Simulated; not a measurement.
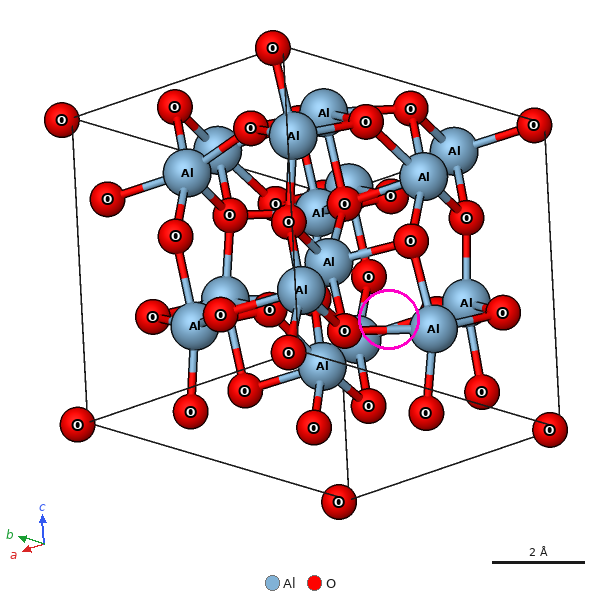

The structure above is drawn in ball-and-stick style and viewed from a general direction. The supercell is outlined; an atom on or near a face, edge or corner is repeated at each equivalent position. The host is Al2O3, in a cell of 40 sites, and the cell carries a charge of +1. A ring marks the defect's site.

Q: Spot the defect.

A: An oxygen vacancy. Around the empty site lie four Al at about 2.0 to 2.1 Å.

Theory: DFT PBE, scalar-relativistic, plane waves, PAW. Numerical settings: 420 eV cutoff, the zone sampled with 2×2×2 points, Gaussian smearing of 0.02 eV, collinear spins.

Q: Does a spin moment come with the defect?

A: Yes, a net moment of 1.0 μB per cell in this solution.

The atoms were relaxed in the host's cell with DFT PBE, scalar-relativistic, plane waves, PAW.

The PBE relaxation behind this (39 atoms in its input) took 48 s of wall time on 8 threads of Arm Neoverse V1, with a peak memory of 1.8 GiB. The machine was shared, and the program was a development build.
